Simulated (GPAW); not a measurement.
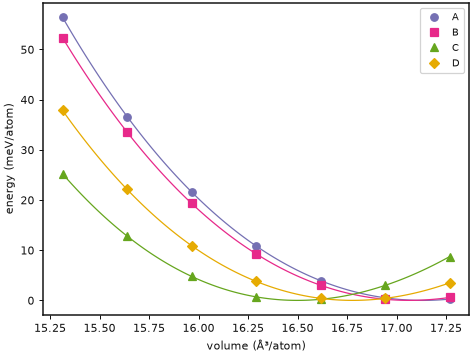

The plot gives the computed energy against volume, with one curve for each functional, for BeSe (space group F-43m). The labels are replaced by letters. In alphabetical order the cases are: C09-vdW; LDA; PBE + D3; PBE + D3(BJ).

Calculation (GPAW 26.7.0): PAW DFT in plane waves, on a grid or in atomic orbitals, no spin polarisation; energies at scaled volumes of the given cell, shape and fractions fixed, counted from the fit's minimum, third-order Birch-Murnaghan fit. All runs: no spin polarisation.

- k mesh: 7×7×7
- occupations: Fermi–Dirac
- smearing width: 0.05 eV
- potentials: GPAW PAW data sets (gpaw data 1.2.1)
- wave cutoff: 800 eV

Which letter stands for which functional?

Answer. A: C09-vdW; B: PBE + D3; C: LDA; D: PBE + D3(BJ).

Run times: 4 timed runs behind this (inputs of 2 atoms) needed 39 to 51 s of wall time each, on one thread of Arm Neoverse V1 or Arm Neoverse V2. The hosts were shared with other jobs.
